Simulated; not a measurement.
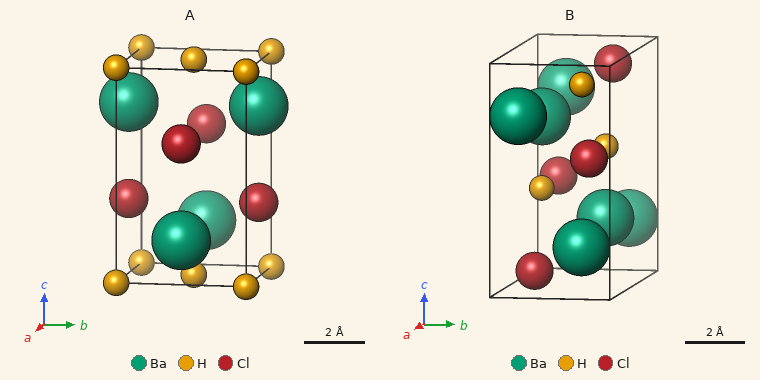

Two structures of BaHCl, each relaxed to rest (conventional cells in solid outline, small ones repeated, not to one scale). Method: DFT PBE, scalar-relativistic, plane waves, PAW, without spin polarisation.

**Describe A and B.**

A: PbFCl type, P4/nmm. B: 12 atoms a cell on a primitive orthorhombic lattice, Pnma.

**What is the energy order of the two?**

A is lower, by 155 meV/atom at this level of theory (energies at zero smearing). Volumes: A 23.6, B 25.8 Å³/atom.

One or both may be structure types tried for this composition rather than known phases.

Of two timed runs behind this (PBE cell relaxation), the shorter needed 41 s of wall time and the longer 2.8 min, on one thread of Arm Neoverse V1. Shared hosts; development build.
